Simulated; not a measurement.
```xyz
16
Lattice="-2.6291 0.0000 0.0000 0.0000 13.0575 0.0000 0.0000 0.0000 -4.4901" Properties=species:S:1:pos:R:3 pbc="T T T"
P     0.0000    4.1416   -2.0594
P    -1.3145   10.6704   -4.3045
P    -1.3145    2.3872   -4.3045
P     0.0000    8.9159   -2.0594
P     0.0000    0.0000   -1.3375
P    -1.3145    6.5288   -3.5825
N     0.0000    2.9560   -3.3025
N    -1.3145    9.4847   -1.0575
N    -1.3145    3.5728   -1.0575
N     0.0000   10.1016   -3.3025
N    -1.3145    5.1735   -2.5934
N     0.0000   11.7023   -0.3484
N    -1.3145    0.0000   -2.2178
N     0.0000    6.5288   -4.4628
N     0.0000    1.3552   -0.3484
N    -1.3145    7.8840   -2.5934
```

Space group Imm2; not relaxed (largest force 0.4 eV/Å); the calculation finds a residual pressure of about −5 GPa at this fixed cell. The cell comes from a database of computed structures, not from a measurement.

Theory: DFT r2SCAN, scalar-relativistic, plane waves, PAW.

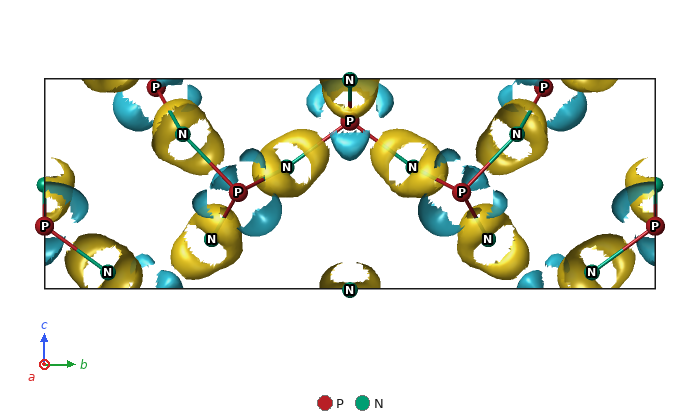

P$_{3}$N$_{5}$. Deformation density (self-consistent density less superposed neutral spherical atoms): yellow surfaces at +0.15 and cyan ones at −0.15 e/Å³, in the conventional cell seen along the a axis (the regions close to the nuclei are left out). Cores are masked to 0.8 Å (P) and 0.6 Å (N).

In a PAW calculation such maps are meaningful between the atoms, not at the nuclei.

What does the deformation density say about the bonding?

Answer. N–P (1.58 Å): Δρ is +0.47 e/Å³ at the midpoint (inside or at the edge of a masked core, so read it with care).
P–P (2.63 Å): Δρ is −0.11 e/Å³ at the midpoint.
Over the whole cell, outside the masked cores, the largest gain lies at the edge of the masked cores of P and N, and the largest loss lies at the edge of the masked core of P.
The rearranged charge, half the integral of |Δρ|, is about 0.34 e an atom.
Bader charges: P +3.49 to +3.65 and N −2.13 e.

Does the calculation give a gap?

Answer. It is gapped, with a Kohn–Sham gap of 3.2 eV at the computed k-points.

Run time: the run behind this (8 atoms in its input) took 2.3 min (wall time) on 2 threads of Arm Neoverse N1, with a peak memory of 0.69 GiB. Command: `dft run input.yaml --threads 2 --pin off --max-ram 4096MiB --backend cpu --events-out ev --progress --plain --runs-dir out`. The host was shared, so the time is rough. The program was a development build.
